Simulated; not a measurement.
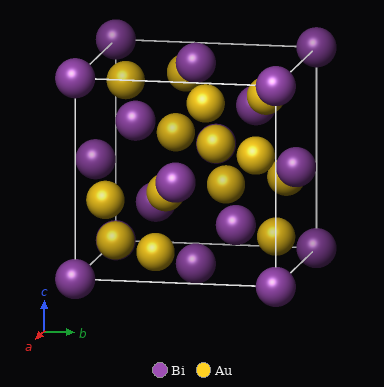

The image is a spheres-only drawing of a crystal, viewed slightly off an axis. The parallelepiped is the conventional unit cell.

BiAu$_{2}$, cubic Laves phase (C15, MgCu₂ type), space group Fd-3m (No. 227), a = 8.084 Å, b = 8.084 Å, c = 8.084 Å, α = 90.00°, β = 90.00°, γ = 90.00°. Origin of the cell: a structure as deposited in the Crystallography Open Database. Earlier steps of the study, as a rule a relaxation of our own, may have changed the cell and positions, so they can lie some per cent off the listed ones. It went into a calculation with the program.

This one geometry was computed with an electronic-structure code (DFT, plane waves, PAW) at five levels of theory: PBE, r2SCAN, PBE with spin-orbit coupling, LDA and PBEsol.

Q: Which level gives the highest pressure at this volume, and what does that say about its equilibrium volume?

A: Highest: PBE (0.0 GPa) and PBE with spin-orbit coupling (0.1 GPa), which points to the largest equilibrium volume. Lowest, with the smallest volume: LDA (-8.4 GPa). Levels within 0.5 GPa of each other can't be told apart.

Q: How does the band gap change with the level of theory?

A: All levels give a metal.

Q: Collect the results in a table.

A:
| level | cutoff (eV) | k-mesh of the run's cell | gap (eV) | pressure (GPa) |
| --- | --- | --- | --- | --- |
| PBE | 420 | 6×6×6 | metal | 0.0 |
| r2SCAN | 500 | 6×6×6 | metal | -2.2 |
| PBE with spin-orbit coupling | 420 | 6×6×6 | metal | 0.1 |
| LDA | 420 | 6×6×6 | metal | -8.4 |
| PBEsol | 420 | 6×6×6 | metal | -5.6 |

Gaps are taken on the k-mesh, the band path or extra points of each run.

Wall times with 6 atoms in the input: LDA single point, 2.1 s; PBEsol single point, 2.1 s; r2SCAN single point, 5.8 s; PBE single point, 19 s; PBE single point with spin-orbit coupling, 23 s. They ran on 4 threads of Arm Neoverse V2. Launch command: `dft run input.yaml --threads 4 --pin off --max-ram 7168MiB --backend cpu --events-out ev --progress --plain --runs-dir out`. This isn't a like-for-like benchmark. The hosts were shared with other jobs. The program was a development build.
